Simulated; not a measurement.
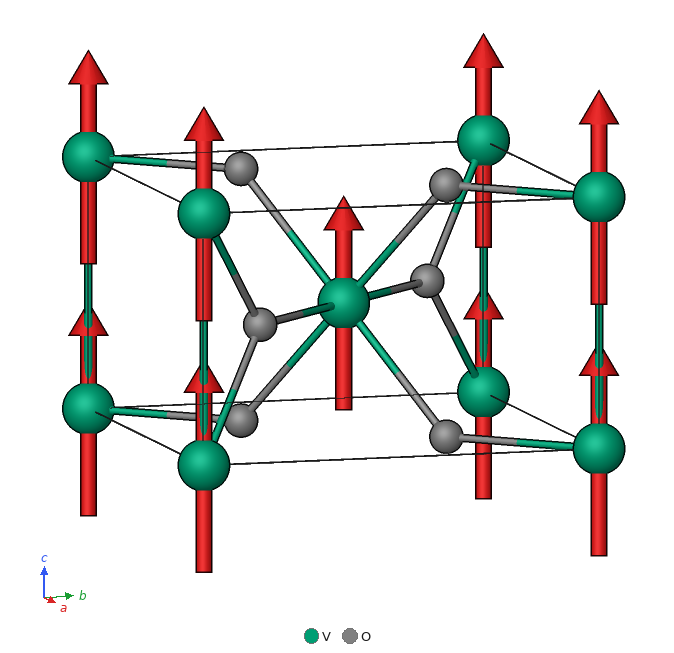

The figure gives a ball-and-stick picture of the atoms, viewed slightly off an axis. Thin lines show the simulation cell, with boundary atoms drawn in all their periodic places. Arrows are the site magnetic moments above 0.25 μB (those induced on non-metal atoms are left out); longer means larger, and red and blue are up and down (without spin-orbit coupling the axis itself is arbitrary).

This is the state reached for VO2. Results below were computed with DFT PBEsol, scalar-relativistic, plane waves, PAW; the settings were a kinetic-energy cutoff of 420 eV, an 8×8×12 k-point grid, Gaussian smearing of 0.1 eV, collinear spins.

What is the magnetic arrangement?

Answer. Ferromagnetic (within this cell). Site moments: 2 V +0.8 μB. The net spin moment of the whole cell is 2.0 μB, including what lies between the atoms and on sites without an arrow.

The structure was taken from a structure listed in the Materials Project. This is the structure after a relaxation with the program, DFT PBEsol, scalar-relativistic, plane waves, PAW.

Timing: a run of the PBEsol cell relaxation behind this (6 atoms in its input) took 39 s (wall time) on one thread of AMD EPYC 9R45 (Zen 5), with a peak memory of 0.62 GiB. The host was shared, so the time is rough. The program was a development build.
